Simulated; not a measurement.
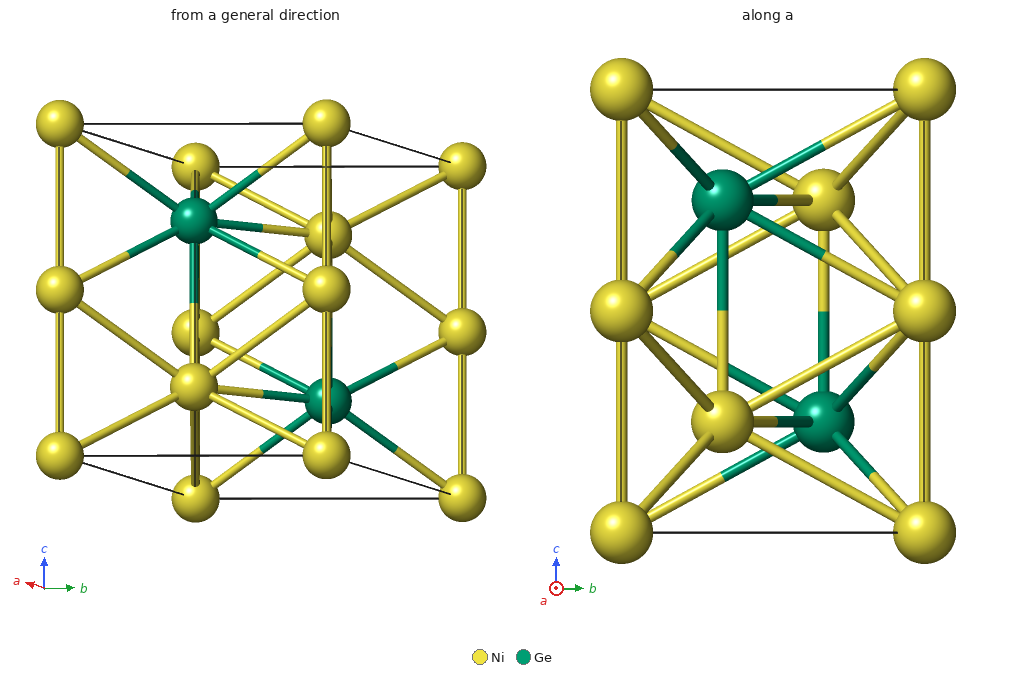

This ball-and-stick model is shown from a general direction and along the a axis. The wireframe shows the conventional unit cell.

### What is the formula unit?

Ni2Ge. The cell holds 4 Ni, 2 Ge, counting shared atoms by their share.

### State the lattice type.

Primitive hexagonal.

### Determine the space group.

P6_3/mmc (No. 194), with Ni on 2d, Ni on 2a and Ge on 2c.

### Which prototype does it follow?

Ni₂In type.

### What extended units do the bonds make?

The bonds build a three-dimensional framework.

It goes back to a structure listed in the Materials Project. The picture shows the end point of a geometry optimisation with the program, DFT r2SCAN, scalar-relativistic, plane waves, PAW.

A run of the r2SCAN cell relaxation behind this (6 atoms in its input) took 2.4 min of wall time on one thread of Intel Xeon Platinum 8488C (Sapphire Rapids), with a peak memory of 0.82 GiB. The host was shared, and the program was a development build.
